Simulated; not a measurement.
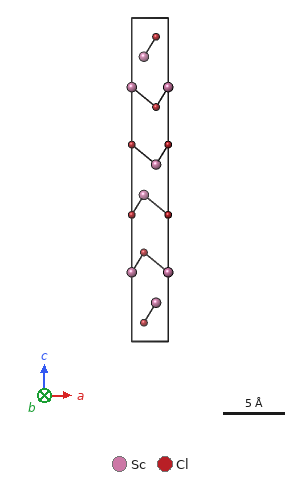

A scan of a crystal of ScCl (R-3m): the ratio of the cell's length along z to its lengths across, counted as 1 for the reference, is changed at fixed volume (a c/a path), with the atoms kept at their fractional coordinates. x, y and z are the Cartesian axes of the input. The picture shows the reference cell. The picture is a ball-and-stick view of the conventional cell (3 times the calculation's cell), seen along the b axis. Lengths and directions refer to the drawn axes.

Theory: DFT PBE+D3(BJ), scalar-relativistic, plane waves, PAW. (plane-wave cutoff 420 eV; k-point mesh 18 × 18 × 18; occupations gaussian; smearing width 0.15 eV; no spin polarisation). Energies (free energies at the smearing named) are counted from the cell as listed in its source, which wasn't relaxed.

```xyz
4
Lattice="1.7365 1.0026 8.9033 -1.7365 1.0026 8.9033 0.0000 -2.0051 8.9033" Properties=species:S:1:pos:R:3 pbc="T T T"
Sc    0.0000    0.0000    5.7079
Sc    0.0000    0.0000   21.0021
Cl    0.0000    0.0000   10.4543
Cl    0.0000    0.0000   16.2557
```

Q: What energies does the calculation give (the relative ratio: 0.85, 0.92, 1.00, 1.10, 1.20)?

A:
```
axial ratio over its reference value  energy change (meV/atom)
                                0.85                      89.8
                                0.92                      23.2
                                1.00                       0.0
                                1.10                      31.7
                                1.20                     121.2
```

Of the computed points the lowest is at the relative ratio 1.00, 0.0 meV/atom. At the ends of the scan the energy is 89.8 meV/atom (0.85) and 121.2 meV/atom (1.20). The unrelaxed reference is under a pressure of −1.0 GPa. The distortion keeps the space group R-3m. At the relative ratio 1.20 the cell of the drawing goes a 3.473 → 3.268 Å, b 3.473 → 3.268 Å, c 26.710 → 30.162 Å.

Run times: 5 of the runs behind this (PBE+D3(BJ) single point; inputs of 4 atoms) took 21 to 25 s of wall time each (median 22 s), on one thread (processor not recorded). Launch command: `dft run input.yaml --threads 1 --pin off --max-ram 1228MiB --backend cpu --events-out ev --progress --plain --runs-dir out`. The program was a development build.
